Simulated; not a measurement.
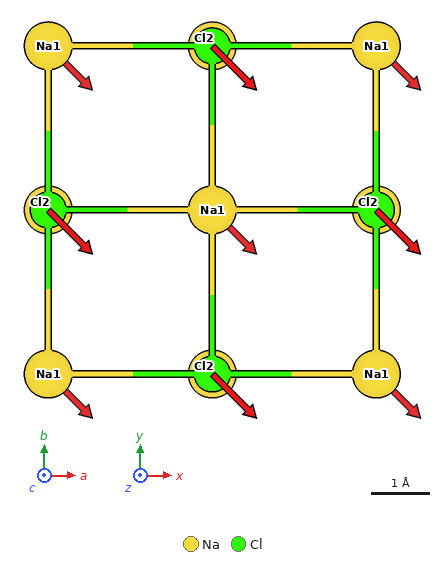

A scan of solid NaCl (Fm-3m): the whole Cl sublattice is shifted rigidly, along Cartesian [1 -1 0], all else fixed. The picture shows the reference cell. The red arrows give the direction of positive displacement. Style: ball-and-stick. Shown: the conventional cell (4 times the calculation's cell), along the c axis. Lengths and directions refer to the drawn axes.

All numbers below come from an electronic-structure code, DFT PBEsol, scalar-relativistic, plane waves, PAW. (plane-wave cutoff 420 eV; k-point mesh 8 × 8 × 8; occupations gaussian; smearing width 0.05 eV; no spin polarisation). Energies (free energies at the smearing named) are counted from the cell as listed in its source, which wasn't relaxed.

```
CELL_PARAMETERS angstrom
0.00000 2.83175 2.83175
2.83175 0.00000 2.83175
2.83175 2.83175 0.00000
ATOMIC_POSITIONS crystal
Na 0.00000 0.00000 0.00000
Cl 0.50000 0.50000 0.50000
```

Predict the energy profile (the displacement: −0.5000, −0.3750, −0.2500, −0.1250, 0.0000, 0.0625, 0.1250, 0.1875, 0.2500, 0.3125, 0.3750, 0.4375, 0.5000 Å).

Answer.
```tsv
displacement (Å)	E − E(ref) (meV/cell)
−0.5000	170.7
−0.3750	91.0
−0.2500	38.8
−0.1250	9.4
0.0000	0.0
0.0625	2.3
0.1250	9.4
0.1875	21.5
0.2500	38.8
0.3125	61.8
0.3750	91.0
0.4375	127.1
0.5000	170.7
```

Points that are alike by symmetry were computed once.

Of the computed points the lowest is at the displacement 0.00 Å, 0.0 meV/cell. The end points stand at 170.7 meV/cell (−0.50 Å) and 170.7 meV/cell (0.50 Å). A fit over the points gives a curvature at zero of about 1.2 eV/Å² per cell. The well is symmetric. At the highest point the shortest interatomic distance is 2.50 Å, against 2.83 Å in the reference. The distortion takes the space group from Fm-3m to Imm2.

Run times: 9 of the runs behind this (PBEsol single point; inputs of 2 atoms) took 0.87 to 4.8 s of wall time each (median 4.3 s), on one thread of Arm Neoverse V1 or Arm Neoverse V2. Launch command: `dft run input.yaml --threads 1 --pin off --max-ram 2560MiB --backend cpu --events-out ev --progress --plain --runs-dir out`. The hosts were shared, and the program was a development build.
